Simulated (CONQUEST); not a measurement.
# TiPt: single-point calculation at one volume of an equation of state

The run: single-point calculation at one volume of an equation of state of TiPt (Pm-3m, 2 atoms in the cell). Method and program: Kohn-Sham DFT of a periodic cell, PBE, PseudoDojo NC PBE, no spin polarisation (CONQUEST 1.3).

The structure derives from an entry of the Crystallography Open Database. It belongs to a series of runs on one base structure; here: volume scaled by 0.94.

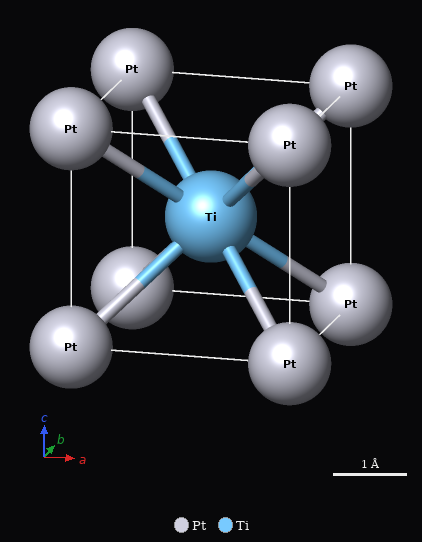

The input geometry (ball-and-stick view of the cell of the calculation, seen slightly off an axis). Near neighbours in the crystal (not all of them lie inside the picture): Pt has 8 Ti at 2.71 Å; Ti has 8 Pt at 2.71 Å.

Summary

```json
{"quantity": "outcome", "value": "converged"}
{"quantity": "space group (tolerance 0.01 Å)", "value": "Pm-3m (221)"}
{"quantity": "electrons treated", "value": "30"}
{"quantity": "free energy", "value": "−5169.8046 eV"}
{"quantity": "Fermi energy", "value": "−6.022 eV"}
{"quantity": "gap on the k-point mesh", "value": "none (metallic)"}
{"quantity": "pressure", "value": "11.68 GPa"}
{"quantity": "largest force (length of the vector)", "value": "under 0.001 eV/Å"}
{"quantity": "hardware", "value": "1 thread of Intel Xeon (Granite Rapids), 16 GiB of memory available, shared host"}
{"quantity": "wall time", "value": "82 s"}
{"quantity": "peak memory", "value": "0.75 GiB"}
```

Remarks

Spin–orbit coupling is left out, which matters for Pt. The cell is under a pressure of 11.7 GPa at this level, so it is not at its volume of zero pressure.

Input
```
IO.Title TiPt
IO.Coordinates coords.dat
IO.FractionalAtomicCoords T
IO.Iprint 2
IO.Iprint_init 1
General.NumberOfSpecies 2
General.PseudopotentialType hamann
AtomMove.TypeOfRun static
AtomMove.FullStress T
Grid.PointsAlongX 36
Grid.PointsAlongY 36
Grid.PointsAlongZ 36
DM.SolutionMethod diagon
Diag.MPMesh T
Diag.GammaCentred T
Diag.MPMeshX 8
Diag.MPMeshY 8
Diag.MPMeshZ 8
Diag.kT 0.00183747
minE.SCTolerance 1e-6
SC.MaxIters 100
IO.AtomChargeOutput T
%block ChemicalSpeciesLabel
1 195.080 Pt
2 47.880 Ti
%endblock
```

Launched with:
```bash
OMP_NUM_THREADS=1 Conquest
```

What the program printed
```
Simulation cell dimensions:     5.9089 a0 x     5.9089 a0 x     5.9089 a0

      Atomic coordinates (a0)
         Atom         X         Y         Z  Species
            1    0.0000    0.0000    0.0000        1
            2    2.9544    2.9544    2.9544        2

         Monkhorst-Pack mesh:   8 x   8 x   8 gamma-centred
        This calculation includes non-local pseudopotentials,
         with a maximum core radius of      8.22691935

    Job title: TiPt
    Job to be run: static calculation

    Ground state search:
      Support functions represented with PAO basis
      1:1 PAO to SF mapping
      Non-spin-polarised electrons
      Solving for the K matrix using diagonalisation
      Using Fermi-Dirac smearing

    Integration grid size:     36 x   36 x   36

    Integration grid spacing:  0.164 a0 x 0.164 a0 x 0.164 a0

    Number of species:  2
    --------------------------------------------------------
    |   #  mass (au)  Charge (e)  SF Rad (a0)  NSF  Label  |
    --------------------------------------------------------
    |   1    195.080      18.000        7.550   19  Pt     |
    |   2     47.880      12.000        8.535   19  Ti     |
    --------------------------------------------------------
          SCF tolerance:                 0.00000100
          SCF iterations:               100

    The functional used will be GGA PBE96

           radial cut-off to be used is taken to be max PAO cut-off radius for this species:    7.292804

           greatest ang. mom. for making density from PAOs:  2

           radial cut-off to be used is taken to be max PAO cut-off radius for this species:    8.226919

           greatest ang. mom. for making density from PAOs:  2
    Minimum blocs/proc is      729. Maximum blocs/proc is      729
    set_atom_dens: In set_atomic_density, electrons :      30.000000000000
 matrix_size & matrix_size_padH =           38          38

    Screened ion int: energy:    -146.471082460836 Ha

    new_SC_potl: Starting.  Tolerance:  0.10000E-05

    PulayMixSC: Starting Pulay mixing, A_up =  0.500 A_dn =  0.500
    PulayMixSC: Spin non-polarised calculation.
          Harris-Foulkes Energy            :      -190.025574416153404 Ha
          GroundState Energy (E-(1/2)TS)   :      -190.026121114817130 Ha
          Free Energy (E-TS)               :      -190.026667813480856 Ha
          DFT Total Energy                 :      -189.855481904523373 Ha
          Total number of electrons        :        30.000000000001027
    PulayMixSC: Pulay iteration     1 residual:              0.58647E-02
          Harris-Foulkes Energy            :      -190.079256916310698 Ha
          GroundState Energy (E-(1/2)TS)   :      -190.079418390650233 Ha
          Free Energy (E-TS)               :      -190.079579864989796 Ha
          DFT Total Energy                 :      -189.655043958995009 Ha
          Total number of electrons        :        30.000014347772634
    PulayMixSC: Pulay iteration     2 residual:              0.75476E-02
          Harris-Foulkes Energy            :      -189.986508708247982 Ha
          GroundState Energy (E-(1/2)TS)   :      -189.987043565316867 Ha
          Free Energy (E-TS)               :      -189.987578422385752 Ha
          DFT Total Energy                 :      -189.981387371626880 Ha
          Total number of electrons        :        30.000017735534275
    PulayMixSC: Pulay iteration     3 residual:              0.11041E-02
          Harris-Foulkes Energy            :      -189.985863040120080 Ha
          GroundState Energy (E-(1/2)TS)   :      -189.986351657615756 Ha
          Free Energy (E-TS)               :      -189.986840275111433 Ha
          DFT Total Energy                 :      -189.985796625399587 Ha
          Total number of electrons        :        30.000023961132477
    PulayMixSC: Pulay iteration     4 residual:              0.27849E-03
          Harris-Foulkes Energy            :      -189.985910896795872 Ha
          GroundState Energy (E-(1/2)TS)   :      -189.986419925027349 Ha
          Free Energy (E-TS)               :      -189.986928953258854 Ha
          DFT Total Energy                 :      -189.985094806769524 Ha
          Total number of electrons        :        30.000028260085475
    PulayMixSC: Pulay iteration     5 residual:              0.33734E-03
          Harris-Foulkes Energy            :      -189.985836001650483 Ha
          GroundState Energy (E-(1/2)TS)   :      -189.986326437271885 Ha
          Free Energy (E-TS)               :      -189.986816872893286 Ha
          DFT Total Energy                 :      -189.985830389258723 Ha
          Total number of electrons        :        30.000028185917046
    PulayMixSC: Pulay iteration     6 residual:              0.29547E-04
          Harris-Foulkes Energy            :      -189.985831314019606 Ha
          GroundState Energy (E-(1/2)TS)   :      -189.986323520815915 Ha
          Free Energy (E-TS)               :      -189.986815727612196 Ha
          DFT Total Energy                 :      -189.985830909520075 Ha
          Total number of electrons        :        30.000029940174404
    PulayMixSC: Pulay iteration     7 residual:              0.74673E-05
          Harris-Foulkes Energy            :      -189.985831983739075 Ha
          GroundState Energy (E-(1/2)TS)   :      -189.986323801822238 Ha
          Free Energy (E-TS)               :      -189.986815619905371 Ha
          DFT Total Energy                 :      -189.985831983682090 Ha
          Total number of electrons        :        30.000029271615198
    PulayMixSC: Pulay iteration     8 residual:              0.13114E-06
    PulayMixSC: Reached SCF tolerance of  0.13114E-06 after      8 iterations
      | Number of electrons      =        30.000029
      |* band energy as 2Tr[K.H] =       -39.338212582441137 Ha
      |  screened ion-ion energy =      -146.471082460835504 Ha
      |  Ha correction           =         1.517766188459062 Ha
      |  XC correction           =        -5.694302577958672 Ha
      | GS Energy as E-(1/2)TS   =      -189.986323801822238 Ha
      | Free Energy as E-TS      =      -189.986815619905371 Ha
      |* Harris-Foulkes energy   =      -189.985831983739075 Ha
      |* DFT total energy        =      -189.985831983682090 Ha
      |  estimated accuracy      =        -0.000000000056986 Ha

    force: Forces on atoms (Ha/a0)
    force:  Atom   X              Y              Z
    force:     1   0.0000000000   0.0000000000  -0.0000000000
    force:     2  -0.0000000000  -0.0000000000  -0.0000000000

    force: Maximum force :        0.00000000(Ha/a0) on atom         1 in z direction
    force: Force Residual:        0.00000000 Ha/a0
    force: Total stress:        -11.67878776     0.00000000     0.00000000 GPa
                             0.00000000   -11.67878776     0.00000000
                             0.00000000     0.00000000   -11.67878776
    force: Average pressure:     11.67878776 GPa

    force: Finished force
    get_E_and_F: Change in energy during last step of electronic optimisation: -0.66972E-06

    BIBLIOGRAPHY: Please consider citing the following references in the conquest.bib file

    CONQUEST:         Bowler2002pt, Miyazaki2004, Nakata2020
    Basis:            Bowler2019
    DM:               Bowler:2006xr
    Pseudopotentials: Hamann2013, Bowler2019
    XC functional:    Perdew1996
```

File coords.dat
```
    5.9088690793     0.0000000000     0.0000000000
    0.0000000000     5.9088690793     0.0000000000
    0.0000000000     0.0000000000     5.9088690793
2
  0.0000000000   0.0000000000   0.0000000000 1 T T T
  0.5000000000   0.5000000000   0.5000000000 2 T T T
```

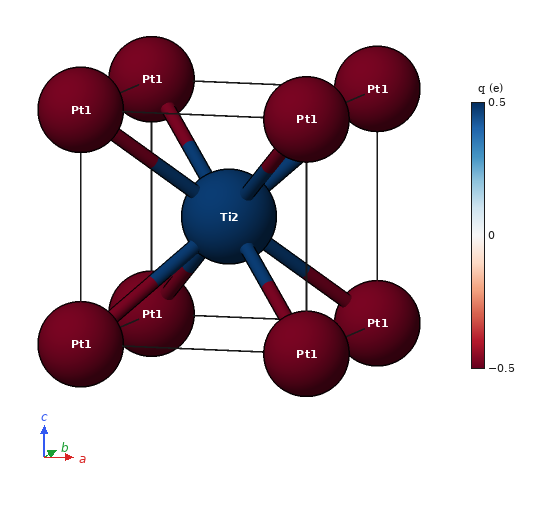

Mulliken charges, as the colour of each atom (ball-and-stick view of the cell of the calculation, seen slightly off an axis; atoms are numbered from 1 in the order of the input). By element: Pt −0.48 and Ti +0.48 e.
